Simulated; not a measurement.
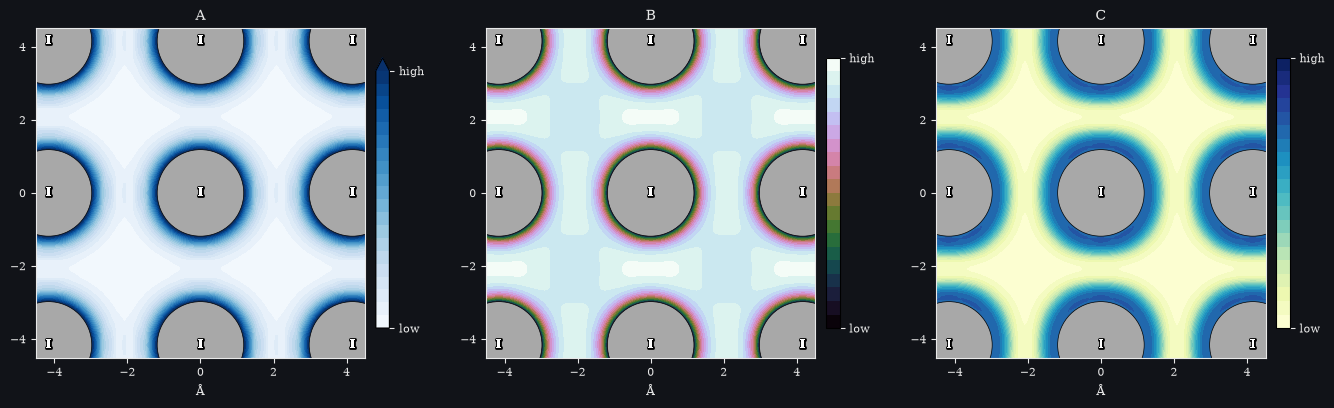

TlI: 3 fields on the (100) plane of the conventional cell, with unlabelled colour scales. Grey discs cover the atomic cores.

Space group Pmma; changed on purpose from its base cell (mode 4 frozen in at -0.571 Å, equal normal strain along x, y and z -0.0083); not relaxed (largest force 0.4 eV/Å).

These are results of DFT PBE+D3(BJ), scalar-relativistic, plane waves, PAW, not measurements.

```yaml
crystal:
  lattice:
    - [0.00000, 0.00000, -8.32214]
    - [0.00000, 4.16107, 0.00000]
    - [4.16107, 0.00000, 0.00000]
  atoms:
    - { symbol: Tl, position: [0.75000, 0.00000, 0.86391] }
    - { symbol: Tl, position: [0.25000, 0.00000, 0.13609] }
    - { symbol: I, position: [0.50000, 0.50000, 0.50000] }
    - { symbol: I, position: [0.00000, 0.50000, 0.50000] }
```

Which field does each panel show? The fields are: electron localisation function, electrostatic potential energy of an electron and valence pseudo-density.

Panel A: valence pseudo-density. Panel B: electrostatic potential energy of an electron (low next to the atoms, rising into the space between them). Panel C: electron localisation function.

Cost: the PBE+D3(BJ) single point behind this (4 atoms in its input) took 18 s of wall time on one thread of Arm Neoverse V1. Launch command: `dft run input.yaml --threads 1 --pin off --max-ram 2048MiB --backend cpu --events-out ev --progress --plain --runs-dir out`. The host was shared with other jobs. The program was a development build.
